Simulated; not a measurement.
# What a change does: single-point calculation on HgTe

System: HgTe (4 atoms in the cell).
Method of run 1: DFT r2SCAN, scalar-relativistic, plane waves, PAW, no spin polarisation.

The structure derives from a Materials Project entry. Text and figures count atoms from 1; the logs count them from 0 in places.

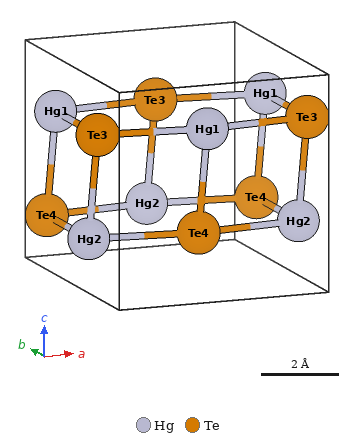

**Figure 1.** The input geometry (ball-and-stick view of the cell 2 times as large as that of the calculation, set on its symmetry axes, seen slightly off an axis; atoms are numbered from 1 in the order of the input). An atom can appear more than once, as a periodic image. Near neighbours in the periodic cell (some may lie outside the picture): Hg has 5 Te at 2.98 to 3.03 Å; Te has 5 Hg at 2.98 to 3.03 Å.

Input file, run 1:
```yaml
crystal:
  lattice:
    - [2.9534868873, -3.3921422879, 0.0]
    - [2.9534868873, 3.3921422879, 0.0]
    - [0.0, 0.0, 5.8546929393]
  atoms:
    - { symbol: Hg, position: [0.323532448, 0.676467552, 0.75] }
    - { symbol: Hg, position: [0.676467552, 0.323532448, 0.25] }
    - { symbol: Te, position: [0.7700436172, 0.2299563828, 0.75] }
    - { symbol: Te, position: [0.2299563828, 0.7700436172, 0.25] }
basis:
  ecutwfc: 500
kpoints:
  mp_grid: { grid: [12, 12, 10] }
hamiltonian:
  xc: r2scan
scf:
  occupations: { method: gaussian, width: 0.15 }
output:
  forces: true
  stress: true
  eigenvalues: true
  write_density: true
  write_potential: true
  elf: true
  volumetric_format: npy
```

Command:
```bash
dft run input.yaml --threads 1 --pin off --max-ram 2560MiB --backend cpu --events-out ev --progress --plain --runs-dir out
```

Hardware: 1 thread of Intel Xeon @ 2.70GHz, 189 GiB of memory available, shared host.

Output, shortened to warnings, some set-up lines, iterations and results (run 1):
```
Basis set: ecut = 500 eV, 2967 PW (Γ), exchange–correlation on 144×144×180 points (64 copies of the dense FFT grid, shifted against one another)
Symmetry: 8 space group operations
k-points: 258 of 1440
Initial density: superposition of atomic densities (neutral atoms: chi_scale 0, normalization atom), corrected by the library's trained network
[...]
SCF iter   1: F=—  HF=-41645.452446 eV  |F-HF|=—  |Δ(HF+E_count)|=         —  Δρ=6.49e-3  dr2=3.35e-2  dr2_τ=2.32e-2  ethr=1.77e-3  ⟨swp⟩=7.7  Hψ=45510  notcnv=0  defer=76
SCF iter   2: F=—  HF=-41645.463164 eV  |F-HF|=—  |Δ(HF+E_count)|=   1.07e-2  Δρ=3.81e-3  dr2=1.53e-2  dr2_τ=2.88e-3  ethr=4.66e-5  ⟨swp⟩=2.0  Hψ=22771  notcnv=0  defer=120
SCF iter   3: F=—  HF=-41645.458139 eV  |F-HF|=—  |Δ(HF+E_count)|=   5.03e-3  Δρ=5.53e-4  dr2=2.18e-4  dr2_τ=3.99e-5  ethr=2.12e-5  ⟨swp⟩=2.1  Hψ=19450  notcnv=0  defer=120
SCF iter   4: F=—  HF=-41645.458183 eV  |F-HF|=—  |Δ(HF+E_count)|=   4.44e-5  Δρ=8.11e-5  dr2=5.70e-6  dr2_τ=8.33e-7  ethr=3.03e-7  ⟨swp⟩=2.0  Hψ=19527  notcnv=0  defer=120
SCF iter   5: F=—  HF=-41645.458194 eV  |F-HF|=—  |Δ(HF+E_count)|=   1.12e-5  Δρ=2.30e-5  dr2=6.51e-7  dr2_τ=2.66e-8  ethr=7.91e-9  ⟨swp⟩=2.0  Hψ=18080  notcnv=0  defer=120
SCF iter   6: F=-41645.458194 eV  HF=-41645.458194 eV  |F-HF|=2.07e-9  |Δ(HF+E_count)|=   1.75e-8  Δρ=5.33e-6  dr2=3.29e-8  dr2_τ=2.21e-9  ethr=1.39e-10  ⟨swp⟩=15.2  Hψ=89720 …
SCF 1 converged in 6 iterations: F = -41645.458194 eV  dr2 = 3.29e-8
SCF converged after 6 iterations
Free energy (F): -41645.458194 eV
Harris-Foulkes:  -41645.458194 eV  (|F-HF|=2.07e-9)
Internal energy: -41645.440743 eV  (E = F + TS)
E sigma→0 (E₀):  -41645.449469 eV
Entropy (-TS):   -0.017451 eV (-4.363 meV/atom)
Fermi energy:    10.390360 eV
--- Per-component energies (eV) ---
  E_band       = -1463.727246
  E_kinetic    = 1566.397247
  E_local      = -8298.377972  (includes V_loc(G=0)·N_el)
  E_nonlocal   = -471.682817
  E_hartree    = 4095.604013
  E_xc         = -645.440647
  E_vxc        = -801.041986  (∫ρ·V_xc dr)
  E_paw        = -29315.989546  (= ΣΔE_a)
  E_vpaw       = -1703.786017  (= ΣTr[D̂ρ^β])
  E_aug_tail   = 0.000681  (compensation charges beyond the density's cutoff)
  E_vtau       = 53.566736  (kinetic-family band-sum trace: ∫τ·v_τ [+ j·A + Jᵃ·Aᵃ] dr)
  E_ewald      = -8576.223558
  E_core_change = 0.271856  (= ΣΔE_core)
  E_smearing   = -0.017451  (= −TS)
  E_closure    = 0.000000  (closes the sum)
  Σ components = -41645.458194   (vs F -41645.458194, Δ=0.00e0)
--- Forces (eV/Å), atoms counted from 1 ---
  atom   1  Hg    -0.00000000     0.01153076     0.00000000
  atom   2  Hg     0.00000000    -0.01153076    -0.00000000
  atom   3  Te    -0.00000000    -0.00570944    -0.00000000
  atom   4  Te     0.00000000     0.00570944     0.00000000
  max |Σ_I F_I| component: 8.67e-19 eV/Å
--- Stress (GPa, compression-positive) ---
       -0.236086       0.000000      -0.000000
        0.000000       0.044828       0.000000
       -0.000000       0.000000       0.108691
  P = ⅓ Tr σ = -0.0275 GPa (-0.275 kbar)
```

For run 2 the input was changed thus:
```diff
-  mp_grid: { grid: [12, 12, 10] }
+  mp_grid: { grid: [12, 12, 8] }
-  write_density: true
-  write_potential: true
-  elf: true
-  volumetric_format: npy
```

What does this change do to the results?

The free energy of run 2 is 0.20 meV per atom higher, which measures how much it depends on this numerical setting. The number of SCF iterations is the same. The irreducible k-points go from 258 to 215. On the same kind of shared host run 2 took about 0.48 times as long.

Output, shortened to warnings, some set-up lines, iterations and results (run 2):
```
Basis set: ecut = 500 eV, 2967 PW (Γ), exchange–correlation on 144×144×180 points (64 copies of the dense FFT grid, shifted against one another)
Symmetry: 8 space group operations
k-points: 215 of 1152
Initial density: superposition of atomic densities (neutral atoms: chi_scale 0, normalization atom), corrected by the library's trained network
[...]
SCF iter   1: F=—  HF=-41645.451559 eV  |F-HF|=—  |Δ(HF+E_count)|=         —  Δρ=6.52e-3  dr2=3.36e-2  dr2_τ=2.33e-2  ethr=1.77e-3  ⟨swp⟩=7.7  Hψ=37909  notcnv=0  defer=72
SCF iter   2: F=—  HF=-41645.462609 eV  |F-HF|=—  |Δ(HF+E_count)|=   1.11e-2  Δρ=3.87e-3  dr2=1.60e-2  dr2_τ=2.92e-3  ethr=4.66e-5  ⟨swp⟩=2.0  Hψ=19015  notcnv=0  defer=105
SCF iter   3: F=—  HF=-41645.457319 eV  |F-HF|=—  |Δ(HF+E_count)|=   5.29e-3  Δρ=5.59e-4  dr2=2.20e-4  dr2_τ=4.18e-5  ethr=2.22e-5  ⟨swp⟩=2.0  Hψ=16196  notcnv=0  defer=105
SCF iter   4: F=—  HF=-41645.457365 eV  |F-HF|=—  |Δ(HF+E_count)|=   4.61e-5  Δρ=7.81e-5  dr2=5.26e-6  dr2_τ=8.19e-7  ethr=3.06e-7  ⟨swp⟩=2.0  Hψ=16264  notcnv=0  defer=105
SCF iter   5: F=—  HF=-41645.457375 eV  |F-HF|=—  |Δ(HF+E_count)|=   9.61e-6  Δρ=2.18e-5  dr2=5.64e-7  dr2_τ=2.37e-8  ethr=7.31e-9  ⟨swp⟩=2.0  Hψ=15058  notcnv=0  defer=105
SCF iter   6: F=-41645.457375 eV  HF=-41645.457375 eV  |F-HF|=1.37e-9  |Δ(HF+E_count)|=   2.03e-8  Δρ=4.99e-6  dr2=2.66e-8  dr2_τ=1.86e-9  ethr=1.39e-10  ⟨swp⟩=10.6  Hψ=47196 …
SCF 1 converged in 6 iterations: F = -41645.457375 eV  dr2 = 2.66e-8
SCF converged after 6 iterations
Free energy (F): -41645.457375 eV
Harris-Foulkes:  -41645.457375 eV  (|F-HF|=1.37e-9)
Internal energy: -41645.440924 eV  (E = F + TS)
E sigma→0 (E₀):  -41645.449149 eV
Entropy (-TS):   -0.016451 eV (-4.113 meV/atom)
Fermi energy:    10.387410 eV
--- Per-component energies (eV) ---
  E_band       = -1463.647655
  E_kinetic    = 1566.420522
  E_local      = -8298.489139  (includes V_loc(G=0)·N_el)
  E_nonlocal   = -471.663682
  E_hartree    = 4095.682080
  E_xc         = -645.446648
  E_vxc        = -801.046867  (∫ρ·V_xc dr)
  E_paw        = -29315.993035  (= ΣΔE_a)
  E_vpaw       = -1703.787435  (= ΣTr[D̂ρ^β])
  E_aug_tail   = 0.000681  (compensation charges beyond the density's cutoff)
  E_vtau       = 53.565205  (kinetic-family band-sum trace: ∫τ·v_τ [+ j·A + Jᵃ·Aᵃ] dr)
  E_ewald      = -8576.223558
  E_core_change = 0.271856  (= ΣΔE_core)
  E_smearing   = -0.016451  (= −TS)
  E_closure    = -0.000000  (closes the sum)
  Σ components = -41645.457375   (vs F -41645.457375, Δ=0.00e0)
--- Forces (eV/Å), atoms counted from 1 ---
  atom   1  Hg    -0.00000000    -0.00319186     0.00000000
  atom   2  Hg     0.00000000     0.00319186    -0.00000000
  atom   3  Te    -0.00000000    -0.00508470    -0.00000000
  atom   4  Te     0.00000000     0.00508470     0.00000000
  max |Σ_I F_I| component: 8.67e-19 eV/Å
--- Stress (GPa, compression-positive) ---
        0.028783       0.000000      -0.000000
        0.000000      -0.041351       0.000000
       -0.000000       0.000000       0.027826
  P = ⅓ Tr σ = 0.0051 GPa (0.051 kbar)
```

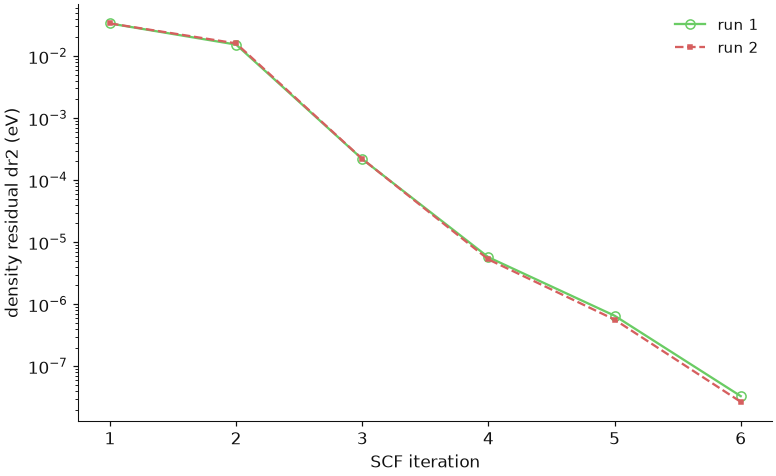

**Figure 2.** Convergence of the two runs: density residual dr2 against the SCF iteration. Run 1 takes 6 iterations in all, and run 2 takes 6.

The two runs side by side:

```csv
quantity,run 1,run 2
outcome,converged,converged
free energy per atom (eV),−10411.3645,−10411.3643
"energy per atom, smearing taken to zero (eV)",−10411.3624,−10411.3623
gap on the mesh (eV),0.00,0.00
pressure (GPa),−0.03,0.01
largest force (eV/Å),0.012,0.005
SCF iterations,6,6
irreducible k-points,258,215
plane waves at Γ,2967,2967
wall time (shared host),3.2 min,92 s
```

For both runs: Spin–orbit coupling is left out, which matters for Hg.
